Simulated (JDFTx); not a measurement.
**Geometry relaxation of ZrO₂ (part 2 of 2)**

Continued. System: ZrO₂ (Fm-3m, 3 atoms in the cell). Method: Kohn-Sham DFT of a periodic cell, PBEsol, PseudoDojo-SR-PBEsol-0.4.1-standard, no spin polarisation (JDFTx 1.7.0 (patched build)); cutoff 1142.88 eV, 9×9×9 k-mesh, fermi-dirac of 0.05 eV. The structure derives from a Materials Project entry.

Geometry of the input (Å; fractional positions):
```
0.0000  2.5451  2.5451
2.5451  0.0000  2.5451
2.5451  2.5451  0.0000
Zr 0.0000  0.0000  0.0000
O  0.7500  0.7500  0.7500
O  0.2500  0.2500  0.2500
```

### Output, continued
```
Setting wave functions to eigenvectors of Hamiltonian
# Lattice vectors:
R =
[            0      4.78285      4.78285  ]
[      4.78285            0      4.78285  ]
[      4.78285      4.78285            0  ]
unit cell volume = 218.821

# Strain tensor in Cartesian coordinates:
[  -0.00553955            0            0  ]
[            0  -0.00553955            0  ]
[            0            0  -0.00553955  ]

# Stress tensor in Cartesian coordinates [Eh/a0^3]:
[  1.40994e-06            0            0  ]
[            0  1.40994e-06            0  ]
[            0            0  1.40994e-06  ]

# Ionic positions in lattice coordinates:
ion Zr   0.000000000000000  -0.000000000000000   0.000000000000000 1
ion O   0.750000000000000   0.750000000000000   0.750000000000000 1
ion O   0.250000000000000   0.250000000000000   0.250000000000000 1

# Forces in Cartesian coordinates:
force Zr   0.000000000000000   0.000000000000000  -0.000000000000000 1
force O  -0.000000000000000  -0.000000000000000   0.000000000000000 1
force O   0.000000000000000   0.000000000000000   0.000000000000000 1

# Energy components:
   Eewald =      -67.9380017146839776
       EH =       13.2308870347802046
     Eloc =      -47.3731370184554308
      Enl =        0.0729694335674738
      Exc =      -18.2996874456165166
 Exc_core =        4.2016636227025863
       KE =       36.5197746228720561
-------------------------------------
     Etot =      -79.5855314648335934
       TS =        0.0000000000000021
-------------------------------------
        F =      -79.5855314648335934

LatticeMinimize: Iter:   2  F: -79.585531464833593  |grad|_K:  8.819e-05  alpha:  1.000e+00  linmin: -1.000e+00

#--- Lowdin population analysis ---
# oxidation-state Zr +1.441
# oxidation-state O -0.674 -0.674

-------- Electronic minimization -----------
Will mix electronic density at each iteration.
	FillingsUpdate:  mu: +0.502890193  nElectrons: 24.000000
	FillingsUpdate:  mu: +0.502971906  nElectrons: 24.000000
SCF: Cycle:  0   F: -79.585531483261207   dF: -5.079e-09   |Residual|: 3.911e-05   |deigs|: 2.885e-08
	FillingsUpdate:  mu: +0.502981901  nElectrons: 24.000000
SCF: Cycle:  1   F: -79.585531488005742   dF: -4.745e-09   |Residual|: 2.222e-05   |deigs|: 6.485e-06
	FillingsUpdate:  mu: +0.502987533  nElectrons: 24.000000
SCF: Cycle:  2   F: -79.585531488342539   dF: -3.368e-10   |Residual|: 1.096e-05   |deigs|: 3.541e-06
	FillingsUpdate:  mu: +0.502983193  nElectrons: 24.000000
SCF: Cycle:  3   F: -79.585531488400477   dF: -5.794e-11   |Residual|: 1.309e-05   |deigs|: 2.609e-06
SCF: Converged (|Delta E|<1.000000e-09 for 2 iters).

Setting wave functions to eigenvectors of Hamiltonian
# Lattice vectors:
R =
[            0       4.7826       4.7826  ]
[       4.7826            0       4.7826  ]
[       4.7826       4.7826            0  ]
unit cell volume = 218.787

# Strain tensor in Cartesian coordinates:
[   -0.0055913            0            0  ]
[            0   -0.0055913            0  ]
[            0            0   -0.0055913  ]

# Stress tensor in Cartesian coordinates [Eh/a0^3]:
[  1.54276e-07            0            0  ]
[            0  1.54276e-07            0  ]
[            0            0  1.54276e-07  ]

# Ionic positions in lattice coordinates:
ion Zr   0.000000000000000  -0.000000000000000   0.000000000000000 1
ion O   0.750000000000000   0.750000000000000   0.750000000000000 1
ion O   0.250000000000000   0.250000000000000   0.250000000000000 1

# Forces in Cartesian coordinates:
force Zr  -0.000000000000000   0.000000000000000   0.000000000000000 1
force O   0.000000000000000   0.000000000000000  -0.000000000000000 1
force O  -0.000000000000000  -0.000000000000000   0.000000000000000 1

# Energy components:
   Eewald =      -67.9415372600613097
       EH =       13.2296828078759514
     Eloc =      -47.3688064203814108
      Enl =        0.0728400070110283
      Exc =      -18.2998953352106035
 Exc_core =        4.2016636219513481
       KE =       36.5205210904145190
-------------------------------------
     Etot =      -79.5855314884004770
       TS =        0.0000000000000021
-------------------------------------
        F =      -79.5855314884004770

LatticeMinimize: Iter:   3  F: -79.585531488400477  |grad|_K:  9.648e-06  alpha:  1.000e+00  linmin: -1.000e+00

#--- Lowdin population analysis ---
# oxidation-state Zr +1.441
# oxidation-state O -0.674 -0.674

-------- Electronic minimization -----------
Will mix electronic density at each iteration.
	FillingsUpdate:  mu: +0.502983193  nElectrons: 24.000000
	FillingsUpdate:  mu: +0.502999024  nElectrons: 24.000000
SCF: Cycle:  0   F: -79.585531488012009   dF: +1.001e-10   |Residual|: 1.168e-05   |deigs|: 2.117e-08
	FillingsUpdate:  mu: +0.502995895  nElectrons: 24.000000
SCF: Cycle:  1   F: -79.585531488301143   dF: -2.891e-10   |Residual|: 1.396e-06   |deigs|: 1.937e-06
	FillingsUpdate:  mu: +0.502995969  nElectrons: 24.000000
SCF: Cycle:  2   F: -79.585531488304511   dF: -3.368e-12   |Residual|: 8.609e-07   |deigs|: 1.110e-07
SCF: Converged (|Delta E|<1.000000e-09 for 2 iters).

Setting wave functions to eigenvectors of Hamiltonian
LatticeMinimize: 	Wolfe criterion not satisfied: alpha: 1  (E-E0)/|gdotd0|: 0.160797  gdotd/gdotd0: -0.913162 (taking cubic step)

-------- Electronic minimization -----------
Will mix electronic density at each iteration.
	FillingsUpdate:  mu: +0.502995969  nElectrons: 24.000000
	FillingsUpdate:  mu: +0.502990364  nElectrons: 24.000000
SCF: Cycle:  0   F: -79.585531488477585   dF: -1.833e-12   |Residual|: 2.217e-06   |deigs|: 5.612e-09
	FillingsUpdate:  mu: +0.502989774  nElectrons: 24.000000
SCF: Cycle:  1   F: -79.585531488518029   dF: -4.044e-11   |Residual|: 2.958e-06   |deigs|: 3.715e-07
SCF: Converged (|Delta E|<1.000000e-09 for 2 iters).

Setting wave functions to eigenvectors of Hamiltonian
# Lattice vectors:
R =
[            0      4.78259      4.78259  ]
[      4.78259            0      4.78259  ]
[      4.78259      4.78259            0  ]
unit cell volume = 218.786

# Strain tensor in Cartesian coordinates:
[  -0.00559348            0            0  ]
[            0  -0.00559348            0  ]
[            0            0  -0.00559348  ]

# Stress tensor in Cartesian coordinates [Eh/a0^3]:
[ -6.80087e-08            0            0  ]
[            0 -6.80087e-08            0  ]
[            0            0 -6.80087e-08  ]

# Ionic positions in lattice coordinates:
ion Zr   0.000000000000000  -0.000000000000000   0.000000000000000 1
ion O   0.750000000000000   0.750000000000000   0.750000000000000 1
ion O   0.250000000000000   0.250000000000000   0.250000000000000 1

# Forces in Cartesian coordinates:
force Zr   0.000000000000000   0.000000000000000  -0.000000000000000 1
force O   0.000000000000000   0.000000000000000  -0.000000000000000 1
force O  -0.000000000000000   0.000000000000000  -0.000000000000000 1

# Energy components:
   Eewald =      -67.9416865934293810
       EH =       13.2295954661274990
     Eloc =      -47.3685777854587116
      Enl =        0.0728718519949756
      Exc =      -18.2998935421509756
 Exc_core =        4.2016636219206323
       KE =       36.5204954924779273
-------------------------------------
     Etot =      -79.5855314885180292
       TS =        0.0000000000000021
-------------------------------------
        F =      -79.5855314885180292

LatticeMinimize: Iter:   4  F: -79.585531488518029  |grad|_K:  4.253e-06  alpha:  3.729e-01  linmin:  1.000e+00
LatticeMinimize: Converged (|Delta F|<1.000000e-06 for 2 iters).

#--- Lowdin population analysis ---
# oxidation-state Zr +1.441
# oxidation-state O -0.674 -0.674

Dumping 'run.eigStats' ...
	eMin: -1.305273 at state 0 ( [ +0.000000 +0.000000 +0.000000 ] spin 0 )
	HOMO: +0.452366 at state 24 ( [ +0.000000 +0.444444 -0.444444 ] spin 0 )
	mu  : +0.502990
	LUMO: +0.576947 at state 0 ( [ +0.000000 +0.000000 +0.000000 ] spin 0 )
	eMax: +0.938815 at state 24 ( [ +0.000000 +0.444444 -0.444444 ] spin 0 )
	HOMO-LUMO gap: +0.124581
	Optical gap  : +0.142756 at state 0 ( [ +0.000000 +0.000000 +0.000000 ] spin 0 )
Done!
```

### Trajectory as extended XYZ (Å, eV, eV/Å), 5 frames, from step=0 to step=4
```
3
Lattice="0.0000 2.5451 2.5451 2.5451 0.0000 2.5451 2.5451 2.5451 0.0000" Properties=species:S:1:pos:R:3:forces:R:3 step=0 energy=-2165.62541
Zr    0.0000    0.0000    0.0000    0.0000   0.0000   0.0000
O     3.8176    3.8176    3.8176    0.0000   0.0000   0.0000
O     1.2725    1.2725    1.2725    0.0000   0.0000   0.0000
3
Lattice="0.0000 2.5429 2.5429 2.5429 0.0000 2.5429 2.5429 2.5429 0.0000" Properties=species:S:1:pos:R:3:forces:R:3 step=1 energy=-2165.62744
Zr    0.0000    0.0000    0.0000    0.0000   0.0000   0.0000
O     3.8143    3.8143    3.8143    0.0000   0.0000   0.0000
O     1.2714    1.2714    1.2714    0.0000   0.0000   0.0000
3
Lattice="0.0000 2.5310 2.5310 2.5310 0.0000 2.5310 2.5310 2.5310 0.0000" Properties=species:S:1:pos:R:3:forces:R:3 step=2 energy=-2165.63264
Zr    0.0000    0.0000    0.0000    0.0000   0.0000   0.0000
O     3.7965    3.7965    3.7965    0.0000   0.0000   0.0000
O     1.2655    1.2655    1.2655    0.0000   0.0000   0.0000
3
Lattice="0.0000 2.5308 2.5308 2.5308 0.0000 2.5308 2.5308 2.5308 0.0000" Properties=species:S:1:pos:R:3:forces:R:3 step=3 energy=-2165.63264
Zr    0.0000    0.0000    0.0000    0.0000   0.0000   0.0000
O     3.7963    3.7963    3.7963    0.0000   0.0000   0.0000
O     1.2654    1.2654    1.2654    0.0000   0.0000   0.0000
3
Lattice="0.0000 2.5308 2.5308 2.5308 0.0000 2.5308 2.5308 2.5308 0.0000" Properties=species:S:1:pos:R:3:forces:R:3 step=4 energy=-2165.63264
Zr    0.0000    0.0000    0.0000    0.0000   0.0000   0.0000
O     3.7963    3.7963    3.7963    0.0000   0.0000   0.0000
O     1.2654    1.2654    1.2654    0.0000   0.0000   0.0000
```

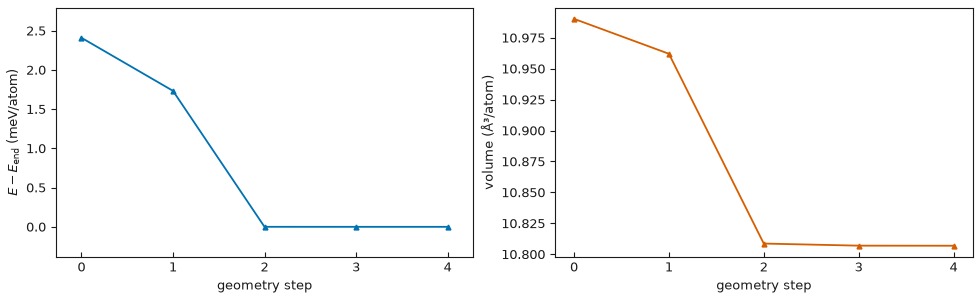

**Figure 1.** Progress of the relaxation, step by step (steps are counted from 0).

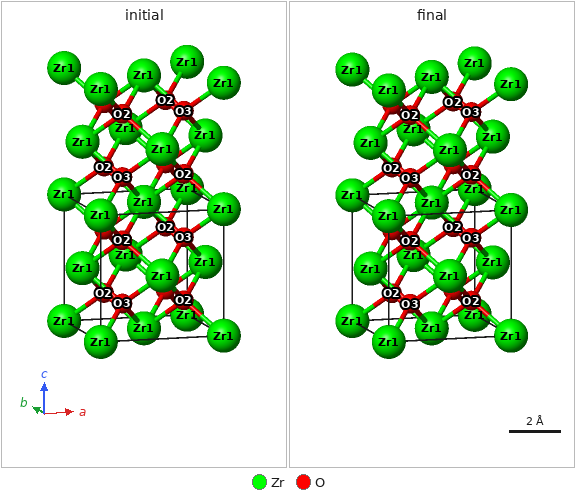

**Figure 2.** Before (left) and after (right) the relaxation, at one scale (ball-and-stick view of the cell 4 times as large as that of the calculation, set on its symmetry axes, repeated 1 × 1 × 2, seen slightly off an axis). No atom moves by more than 0.005 Å relative to the cell. The volume changes by −1.7 %, with a = b = c 5.090 → 5.062 Å (−0.6 %). Among the contacts that change: Zr1–O2 2.204 → 2.192 Å. The space group stays Fm-3m (No. 225). Over 4 geometry steps the energy falls by 2.4 meV per atom. All forces vanish by symmetry, so only the cell relaxes. (Atoms are counted from 1 in the order of the input.)

### Results in brief

- outcome: converged
- space group (tolerance 0.01 Å): Fm-3m (225)
- electrons treated: 24
- free energy: −2165.6326 eV
- gap on the k-point mesh: 3.39 eV
- pressure: 0.00 GPa
- final volume: 32.42 Å³
- largest force (length of the vector) at the end: under 0.001 eV/Å
- final cell: a = 3.579 Å, b = 3.579 Å, c = 3.579 Å, α = 60.00°, β = 60.00°, γ = 60.00°
- hardware: 1 thread of Arm Neoverse V1, 24 GiB of memory available, shared host
